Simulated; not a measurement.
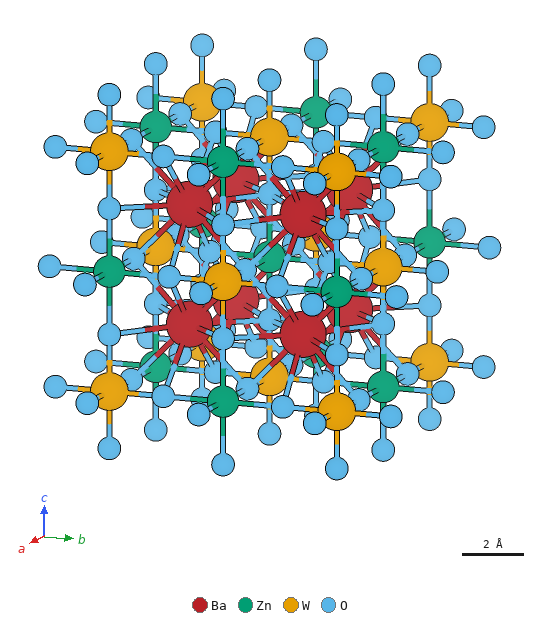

**Figure 1.** The structure as given in the input (ball-and-stick view of the cell 4 times as large as that of the calculation, set on its symmetry axes, seen slightly off an axis; bonded neighbours outside the cell are drawn too). An atom can appear more than once, as a periodic image.

# Run report: Ba2ZnWO6, band-structure calculation (part 1 of 2)

Ba2ZnWO6 (Fm-3m, 10 atoms in the cell), computed with DFT, PBE with spin-orbit coupling, plane waves, PAW.

The structure derives from an entry of the Crystallography Open Database. The geometry comes from this level: r2SCAN. Figures and captions count atoms from 1; the log counts them from 0 in places.

### What the program printed
```
scf.n_extra_bands = 12 over 82 filled bands (N_el = 82.0): the run solves 94 bands
Engine: dft, x86_64-unknown-linux-gnu
Pseudopotentials: kind: paw_fr
Pseudopotential: Ba, paw_fr, valence charge 10, recommended cutoff 420 eV (normal), Ba.paw#standard-fr
Pseudopotential: Zn, paw_fr, valence charge 12, recommended cutoff 420 eV (normal), Zn.paw#standard-fr
Pseudopotential: W, paw_fr, valence charge 14, recommended cutoff 420 eV (normal), W.paw#standard-fr
Pseudopotential: O, paw_fr, valence charge 6, recommended cutoff 420 eV (normal), O.paw#standard-fr
Functional definition: PBE
  parameter kappa = 0.804
  parameter beta = 0.06672455060314922
  exchange = pbe_x(kappa = kappa, mu = beta*pi^2/3)
  correlation = pbe_c(beta = beta)
non-collinear run that drives no moment, with spin-orbit: no starting moment large enough to seed its density (crystal.atoms[].spin), no starting occupations that ask for one, no magnetisation constraint and no magnetic field, so the semilocal B_xc is pinned to zero
Crystal: 10 atoms, lattice volume = 134.165 Å³
Basis set: ecut = 420 eV, 2685 PW (Γ), exchange–correlation on 80×80×80 points (8 copies of the dense FFT grid, shifted against one another)
Bands: 94, of which v1, the nominal top of the filled ones, is band 82 counted from 1 (81 counted from 0)
Symmetry: 48 space group operations + 48 with time reversal
Magnetic group: BNS 225.117 (UNI 1619), of the structure as read, at distance tolerance 5.1e-5 Å
k-points: 16 of 216
Projection manifold: j_resolved (fully-relativistic pseudo-atomic orbitals)
Non-local potential: Ba, projectors of the file, l = 0: 3, l = 1: 4, l = 2: 4, l = 3: 4
Non-local potential: Zn, projectors of the file, l = 0: 2, l = 1: 4, l = 2: 6, l = 3: 2
Non-local potential: W, projectors of the file, l = 0: 3, l = 1: 4, l = 2: 4, l = 3: 2
Non-local potential: O, projectors of the file, l = 0: 2, l = 1: 4, l = 2: 2
PAW form: soft (Blöchl's): semilocal exchange-correlation on the pseudo side does not see the compensation charge
PAW one-centre angular grid: Ba, 194 points (default); XC on 64 Gauss nodes
PAW one-centre angular grid: Zn, 590 points (default); XC on 64 Gauss nodes
PAW one-centre angular grid: W, 590 points (default); XC on 64 Gauss nodes
PAW one-centre angular grid: O, 110 points (default); XC on 64 Gauss nodes
Initial density: superposition of atomic densities (chi_scale 0.1, normalization cell, long waves kept (reshape's long-wave potential 0.01 eV rms))
Initial wavefunctions: pseudopotential atomic-orbital guess
Functional: x = pbe(κ = 0.804, μ = 0.2195149727645171), c = pbe(β = 0.06672455060314922)
SCF iter   1: F=—  HF=-29056.625172 eV  |F-HF|=—  |Δ(HF+E_count)|=         —  Δρ=8.44e-2  dr2=1.82e1  dr2_m=0.00e0 (ungated)  ethr=3.10e-3  |M|=0.00e0 ∫|m|=0.00e0 μB  |m|>n=0.0e0 m-floor=0.0e0 τ_xc=0.0e0  β_m=0.30  ⟨swp⟩=7.6  Hψ=3535  notcnv=0  defer=124
preconditioner: auto → Resta (q_TF=auto, 2.513 Å⁻¹)  ε∞=5.6  [insulator: Δε(μ)=3.547 eV  Ē_g=12.514 eV  n_scr=26 (ndim 8)  ℏωp=26.8 eV  f_vac=0.000  ε∞_Penn≈5.6]
spin=Noncollinear: Resta preconditioning applied to the charge; magnetization (m_x, m_y, m_z) channels mix plain (no charge-response kernel on spin).
SCF iter   2: F=—  HF=-29053.274961 eV  |F-HF|=—  |Δ(HF+E_count)|=    3.35e0  Δρ=5.31e-2  dr2=7.07e0  dr2_m=0.00e0 (ungated)  ethr=3.10e-3  |M|=0.00e0 ∫|m|=0.00e0 μB  |m|>n=0.0e0 m-floor=0.0e0 τ_xc=0.0e0  β_m=0.52  ⟨swp⟩=4.8  Hψ=1432  notcnv=0  defer=120
SCF iter   3: F=—  HF=-29051.419863 eV  |F-HF|=—  |Δ(HF+E_count)|=    1.86e0  Δρ=1.53e-2  dr2=4.00e-1  dr2_m=0.00e0 (ungated)  ethr=3.10e-3  |M|=0.00e0 ∫|m|=0.00e0 μB  |m|>n=0.0e0 m-floor=0.0e0 τ_xc=0.0e0  β_m=0.56  ⟨swp⟩=4.9  Hψ=1705  notcnv=0  defer=112
SCF iter   4: F=—  HF=-29051.349090 eV  |F-HF|=—  |Δ(HF+E_count)|=   7.08e-2  Δρ=7.92e-3  dr2=1.22e-1  dr2_m=0.00e0 (ungated)  ethr=4.88e-4  |M|=0.00e0 ∫|m|=0.00e0 μB  |m|>n=0.0e0 m-floor=0.0e0 τ_xc=0.0e0  β_m=0.64  ⟨swp⟩=2.1  Hψ=1249  notcnv=0  defer=128
SCF iter   5: F=—  HF=-29051.324598 eV  |F-HF|=—  |Δ(HF+E_count)|=   2.45e-2  Δρ=3.64e-3  dr2=1.75e-2  dr2_m=0.00e0 (ungated)  ethr=1.49e-4  |M|=0.00e0 ∫|m|=0.00e0 μB  |m|>n=0.0e0 m-floor=0.0e0 τ_xc=0.0e0  β_m=0.61  ⟨swp⟩=2.2  Hψ=1432  notcnv=0  defer=126
SCF iter   6: F=—  HF=-29051.320628 eV  |F-HF|=—  |Δ(HF+E_count)|=   3.97e-3  Δρ=1.23e-3  dr2=1.46e-3  dr2_m=0.00e0 (ungated)  ethr=2.13e-5  |M|=0.00e0 ∫|m|=0.00e0 μB  |m|>n=0.0e0 m-floor=0.0e0 τ_xc=0.0e0  β_m=0.80  ⟨swp⟩=2.9  Hψ=1409  notcnv=0  defer=128
SCF iter   7: F=—  HF=-29051.321239 eV  |F-HF|=—  |Δ(HF+E_count)|=   6.11e-4  Δρ=2.24e-4  dr2=5.74e-5  dr2_m=0.00e0 (ungated)  ethr=1.78e-6  |M|=0.00e0 ∫|m|=0.00e0 μB  |m|>n=0.0e0 m-floor=0.0e0 τ_xc=0.0e0  β_m=0.90  ⟨swp⟩=2.0  Hψ=1396  notcnv=0  defer=128
SCF iter   8: F=—  HF=-29051.321152 eV  |F-HF|=—  |Δ(HF+E_count)|=   8.63e-5  Δρ=6.66e-5  dr2=1.21e-5  dr2_m=0.00e0 (ungated)  ethr=7.00e-8  |M|=0.00e0 ∫|m|=0.00e0 μB  |m|>n=0.0e0 m-floor=0.0e0 τ_xc=0.0e0  β_m=0.93  ⟨swp⟩=2.0  Hψ=1343  notcnv=0  defer=124
SCF iter   9: F=—  HF=-29051.321150 eV  |F-HF|=—  |Δ(HF+E_count)|=   1.96e-6  Δρ=1.25e-5  dr2=1.55e-7  dr2_m=0.00e0 (ungated)  ethr=1.48e-8  |M|=0.00e0 ∫|m|=0.00e0 μB  |m|>n=0.0e0 m-floor=0.0e0 τ_xc=0.0e0  β_m=0.97  ⟨swp⟩=2.0  Hψ=1256  notcnv=0  defer=122
SCF iter  10: F=-29051.321151 eV  HF=-29051.321151 eV  |F-HF|=4.47e-8  |Δ(HF+E_count)|=   8.70e-8  Δρ=5.82e-6  dr2=3.89e-8  dr2_m=0.00e0 (ungated)  ethr=1.22e-10  |M|=0.00e0 ∫|m|=0.00e0 μB  |m|>n=0.0e0 m-floor=0.0e0 τ_xc=0.0e0  ⟨swp⟩=20.3  Hψ=8037  notcnv=0
SCF 1 converged in 10 iterations: F = -29051.321151 eV  dr2 = 3.89e-8
  greatest PAW one-centre occupation: 1.000 electrons in one spin orbital (limit 2), on the W atom at site 3 (counted from 0), in its partial waves of l = 0
```

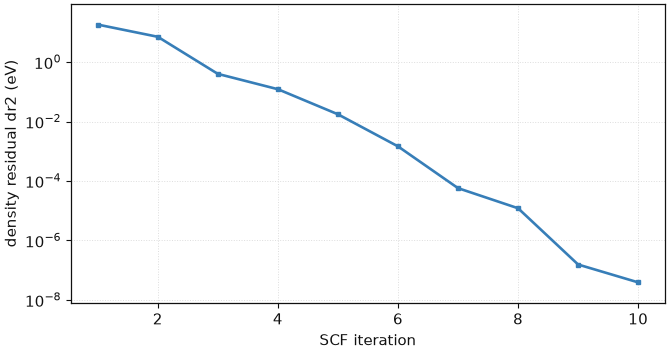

**Figure 2.** Convergence of the self-consistent field: density residual dr2 against the SCF iteration. The residual falls at every step.

```
NSCF: frozen V_eff on 8 k-points
SCF converged after 10 iterations
Magnetization: |M| = 0.0000 μB,  M = (+0.0000, +0.0000, +0.0000) μB
Absolute magnetization: 0.0000 μB (∫|m|)
  site 0: m = (+0.0000, +0.0000, +0.0000) μB, |m| = 0.0000 μB  (R = 1.19 Å)
  site 1: m = (+0.0000, +0.0000, +0.0000) μB, |m| = 0.0000 μB  (R = 1.19 Å)
  site 2: m = (+0.0000, +0.0000, +0.0000) μB, |m| = 0.0000 μB  (R = 0.88 Å)
  site 3: m = (+0.0000, +0.0000, +0.0000) μB, |m| = 0.0000 μB  (R = 0.80 Å)
  site 4: m = (+0.0000, +0.0000, +0.0000) μB, |m| = 0.0000 μB  (R = 0.80 Å)
  site 5: m = (+0.0000, +0.0000, +0.0000) μB, |m| = 0.0000 μB  (R = 0.80 Å)
  site 6: m = (+0.0000, +0.0000, +0.0000) μB, |m| = 0.0000 μB  (R = 0.80 Å)
  site 7: m = (+0.0000, +0.0000, +0.0000) μB, |m| = 0.0000 μB  (R = 0.80 Å)
  site 8: m = (+0.0000, +0.0000, +0.0000) μB, |m| = 0.0000 μB  (R = 0.80 Å)
  site 9: m = (+0.0000, +0.0000, +0.0000) μB, |m| = 0.0000 μB  (R = 0.80 Å)
Free energy (F): -29051.321151 eV
Harris-Foulkes:  -29051.321151 eV  (|F-HF|=4.47e-8)
Internal energy: -29051.321151 eV  (E = F + TS)
E sigma→0 (E₀):  -29051.321151 eV
Fermi energy:    10.094383 eV
--- Per-component energies (eV) ---
  E_band       = -99.372560
  E_kinetic    = 1974.447636
  E_local      = -5248.282776  (includes V_loc(G=0)·N_el)
  E_nonlocal   = 1015.687962
  E_hartree    = 2053.475067
  E_xc         = -1186.388131
  E_vxc        = -1131.730909  (∫ρ·V_xc dr)
  E_paw        = -21825.668417  (= ΣΔE_a)
  E_vpaw       = -816.453100  (= ΣTr[D̂ρ^β])
  E_aug_tail   = 0.014063  (compensation charges beyond the density's cutoff)
  E_ewald      = -5834.606554
  E_smearing   = -0.000000  (= −TS)
  E_closure    = 0.000000  (closes the sum)
  Σ components = -29051.321151   (vs F -29051.321151, Δ=0.00e0)
--- Forces (eV/Å), atoms counted from 1 ---
  atom   1  Ba    -0.00000000     0.00000000    -0.00000000
  atom   2  Ba     0.00000000    -0.00000000    -0.00000000
  atom   3  Zn     0.00000000    -0.00000000    -0.00000000
  atom   4  W     -0.00000000     0.00000000    -0.00000000
  atom   5  O      0.20274330    -0.00000000     0.00000000
  atom   6  O      0.00000000     0.20274330     0.00000000
  atom   7  O     -0.20274330     0.00000000     0.00000000
  atom   8  O     -0.00000000    -0.20274330    -0.00000000
  atom   9  O      0.00000000    -0.00000000     0.20274330
  atom  10  O     -0.00000000    -0.00000000    -0.20274330
  max |Σ_I F_I| component: 1.11e-16 eV/Å
--- Stress (GPa, compression-positive) ---
        3.988907       0.000000       0.000000
       -0.000000       3.988907      -0.000000
       -0.000000       0.000000       3.988907
  P = ⅓ Tr σ = 3.9889 GPa (39.889 kbar)
--- Band table (eV; the first three rows and the last of 16) ---
  k-point 0: bands = ["-64.0473", "-64.0473", "-35.4870", "-35.4870", "-25.7829", "-25.7829", "-25.7829", "-25.7829", "-14.8105", "-14.8105", "-14.5929", "-14.5929", "-7.2319", "-7.2319", "-6.5156", "-6.5156", "-6.5156", "-6.5156", "-6.1749", "-6.1749", "-5.8904", "-5.8904", "-5.8904", "-5.8904", "-1.8528", "-1.8528", "-1.3647", "-1.3647", "-0.1485", "-0.1485", "-0.1485", "-0.1485", "0.5790", "0.5790", "0.5790", "0.5790", "4.2732", "4.2732", "4.6736", "4.6736", "4.6736", "4.6736", "5.7295", "5.7295", "5.7295", "5.7295", "5.7943", "5.7943", "6.9630", "6.9630", "7.0134", "7.0134", "7.0805", "7.0805", "7.0805", "7.0805", "7.6230", "7.6230", "7.6230", "7.6230", "7.6964", "7.6964", "7.6964", "7.6964", "8.8618", "8.8618", "8.8618", "8.8618", "8.8771", "8.8771", "9.5267", "9.5267", "9.6844", "9.6844", "9.6844", "9.6844", "9.9650", "9.9650", "9.9833", "9.9833", "9.9833", "9.9833", "13.3668", "13.3668", "13.3668", "13.3668", "13.7029", "13.7029", "15.0951", "15.0951", "15.0951", "15.0951", "15.4556", "15.4556"]
  k-point 1: bands = ["-64.0473", "-64.0473", "-35.4870", "-35.4870", "-25.7830", "-25.7830", "-25.7828", "-25.7828", "-14.7916", "-14.7916", "-14.6042", "-14.6042", "-7.2355", "-7.2355", "-6.5479", "-6.5479", "-6.5453", "-6.5453", "-6.2094", "-6.2094", "-5.9502", "-5.9502", "-5.8693", "-5.8693", "-1.7495", "-1.7495", "-1.3354", "-1.3354", "-0.0601", "-0.0601", "0.0318", "0.0318", "0.5764", "0.5764", "0.6492", "0.6492", "4.4836", "4.4836", "4.7556", "4.7556", "4.7598", "4.7598", "5.6886", "5.6886", "5.7261", "5.7261", "5.7900", "5.7900", "6.5674", "6.5674", "6.8212", "6.8212", "6.8304", "6.8304", "6.9576", "6.9576", "7.0135", "7.0135", "7.1884", "7.1884", "8.1322", "8.1322", "8.3208", "8.3208", "8.7744", "8.7744", "8.7847", "8.7847", "8.9252", "8.9252", "9.2405", "9.2405", "9.6199", "9.6199", "9.6847", "9.6847", "9.8607", "9.8607", "9.9067", "9.9067", "9.9133", "9.9133", "13.3846", "13.3846", "13.4265", "13.4265", "13.7629", "13.7629", "15.4483", "15.4483", "15.4525", "15.4525", "15.8601", "15.8601"]
  k-point 2: bands = ["-64.0473", "-64.0473", "-35.4870", "-35.4870", "-25.7832", "-25.7832", "-25.7829", "-25.7829", "-14.7438", "-14.7438", "-14.6367", "-14.6367", "-7.2322", "-7.2322", "-6.6049", "-6.6049", "-6.5993", "-6.5993", "-6.3636", "-6.3636", "-5.9898", "-5.9898", "-5.8323", "-5.8323", "-1.5335", "-1.5335", "-1.2972", "-1.2972", "0.1538", "0.1538", "0.4469", "0.4469", "0.5393", "0.5393", "0.7845", "0.7845", "4.9639", "4.9639", "5.0162", "5.0162", "5.0428", "5.0428", "5.6146", "5.6146", "5.7126", "5.7126", "5.7983", "5.7983", "5.9568", "5.9568", "6.1143", "6.1143", "6.2315", "6.2315", "6.6492", "6.6492", "6.7217", "6.7217", "6.7651", "6.7651", "8.4396", "8.4396", "8.5127", "8.5127", "8.5489", "8.5489", "8.6574", "8.6574", "8.8260", "8.8260", "9.0762", "9.0762", "9.5083", "9.5083", "9.5329", "9.5329", "9.7264", "9.7264", "9.8629", "9.8629", "9.9932", "9.9932", "13.3985", "13.3985", "13.4974", "13.4974", "13.8350", "13.8350", "16.3163", "16.3163", "16.3491", "16.3491", "16.5931", "16.5931"]
  k-point 15: bands = ["-64.0473", "-64.0473", "-35.4870", "-35.4870", "-25.7833", "-25.7833", "-25.7831", "-25.7831", "-14.6963", "-14.6963", "-14.6640", "-14.6640", "-7.3006", "-7.3006", "-6.8947", "-6.8947", "-6.5500", "-6.5500", "-6.2249", "-6.2249", "-6.0021", "-6.0021", "-5.9204", "-5.9204", "-1.2602", "-1.2602", "-1.2205", "-1.2205", "0.5612", "0.5612", "0.6961", "0.6961", "0.7551", "0.7551", "0.8003", "0.8003", "4.3086", "4.3086", "4.7272", "4.7272", "5.0058", "5.0058", "5.3570", "5.3570", "5.6528", "5.6528", "5.7765", "5.7765", "6.0732", "6.0732", "6.1376", "6.1376", "6.2568", "6.2568", "6.4352", "6.4352", "7.3038", "7.3038", "7.8157", "7.8157", "7.9233", "7.9233", "8.2223", "8.2223", "8.2831", "8.2831", "8.4425", "8.4425", "8.7691", "8.7691", "8.8979", "8.8979", "8.9320", "8.9320", "9.2120", "9.2120", "9.3404", "9.3404", "9.4609", "9.4609", "9.7873", "9.7873", "13.3034", "13.3034", "13.7742", "13.7742", "14.2417", "14.2417", "15.2791", "15.2791", "17.2168", "17.2168", "17.7825", "17.7825"]
```

### File rho_z.tsv
```
# z_ang	rho[e/angstrom^3]	m_x[e/angstrom^3]	m_y[e/angstrom^3]	m_z[e/angstrom^3]	m_norm[e/angstrom^3]
# format = dft-planar-average/11
# lattice	0.000000000	4.063212937	4.063212937
# lattice	4.063212937	0.000000000	4.063212937
# lattice	4.063212937	4.063212937	0.000000000
# sites	10
# site	56	2.031606468	2.031606468	2.031606468
# site	56	6.094819405	6.094819405	6.094819405
# site	30	4.063212937	4.063212937	4.063212937
# site	74	0.000000000	0.000000000	0.000000000
# site	8	1.927923692	4.063212937	4.063212937
# site	8	4.063212937	1.927923692	4.063212937
# site	8	6.198502181	4.063212937	4.063212937
# site	8	4.063212937	6.198502181	4.063212937
# site	8	4.063212937	4.063212937	1.927923692
# site	8	4.063212937	4.063212937	6.198502181
0.000000	4.602609e-1	0.000000e0	0.000000e0	0.000000e0	0.000000e0
0.143656	4.663669e-1	0.000000e0	0.000000e0	0.000000e0	0.000000e0
0.287313	4.819769e-1	0.000000e0	0.000000e0	0.000000e0	0.000000e0
0.430969	5.030416e-1	0.000000e0	0.000000e0	0.000000e0	0.000000e0
0.574625	5.333218e-1	0.000000e0	0.000000e0	0.000000e0	0.000000e0
0.718281	5.871933e-1	0.000000e0	0.000000e0	0.000000e0	0.000000e0
```

Timing: the run behind this (10 atoms in its input) took 9.3 s of wall time on one NVIDIA H100 GPU, with 2 threads of AMD EPYC 7R13 (Zen 3). The host was shared, so the time is rough. The program was a development build.
